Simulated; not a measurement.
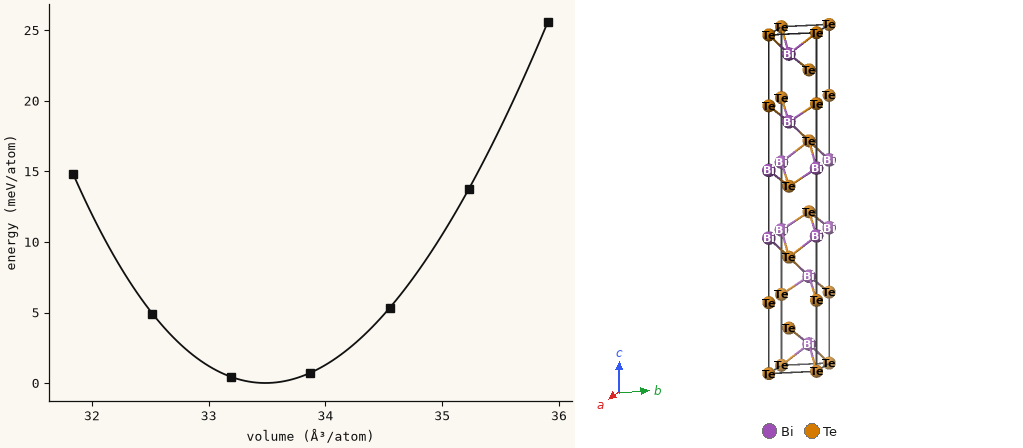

The picture above shows the energy against volume for Bi₂Te₃, space group R-3m (No. 166). The conventional cell is drawn beside the plot.

The given structure:
```yaml
crystal:
  lattice:
    - [2.19300, 1.26613, 10.16567]
    - [-2.19300, 1.26613, 10.16567]
    - [0.00000, -2.53226, 10.16567]
  atoms:
    - { symbol: Bi, position: [0.60000, 0.60000, 0.60000] }
    - { symbol: Bi, position: [0.40000, 0.40000, 0.40000] }
    - { symbol: Te, position: [0.79050, 0.79050, 0.79050] }
    - { symbol: Te, position: [0.20950, 0.20950, 0.20950] }
    - { symbol: Te, position: [0.00000, 0.00000, 0.00000] }
```

Method: plane-wave DFT, no spin polarisation; energies at scaled volumes of the given cell, shape and fractions fixed, counted from the fit's minimum, third-order Birch-Murnaghan fit. Level: PBEsol.

```csv
setting,value
k mesh,7×7×7
occupations,Fermi–Dirac
smearing width,0.05 eV
potentials,built-in PAW
wave cutoff,420 eV
density cutoff,1680 eV
```

This calculation gives: equilibrium volume 33.48 Å³/atom and bulk modulus 53.4 GPa.

Now Te is replaced by Se on all its sites, which gives Bi₂Se₃ in the same structure. How do these quantities change?

The equilibrium volume falls from 33.48 to 28.23 Å³/atom (−16 %) and the bulk modulus rises from 53.4 to 63.9 GPa (+20 %).

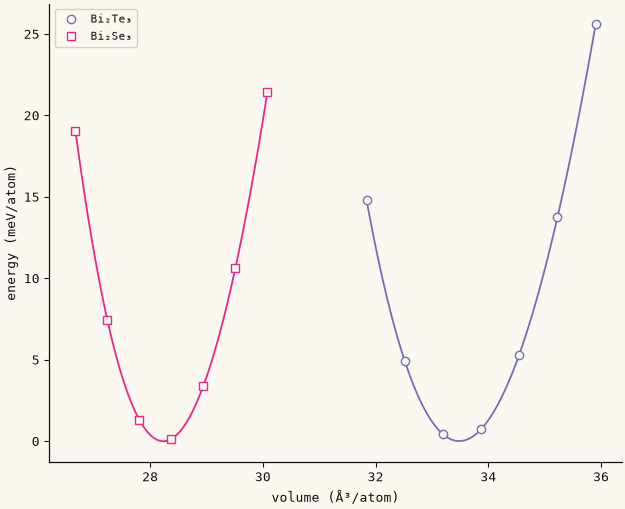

The two results together.

For both, limits of the calculation: spin-orbit coupling left out, heavy elements; shape and atomic fractions are frozen while scaling, which makes layered, chain and framework solids too stiff.

V0 and the bulk modulus come from third-order Birch–Murnaghan fits.

Run times: of two timed runs behind this (PBEsol equation of state; inputs of 5 atoms), the shorter took 44 s of wall time and the longer 58 s, on 2 threads of Intel Xeon 6975P-C (Granite Rapids) or Intel Xeon Platinum 8488C (Sapphire Rapids). The hosts were shared, so the times are rough. The program was a development build.
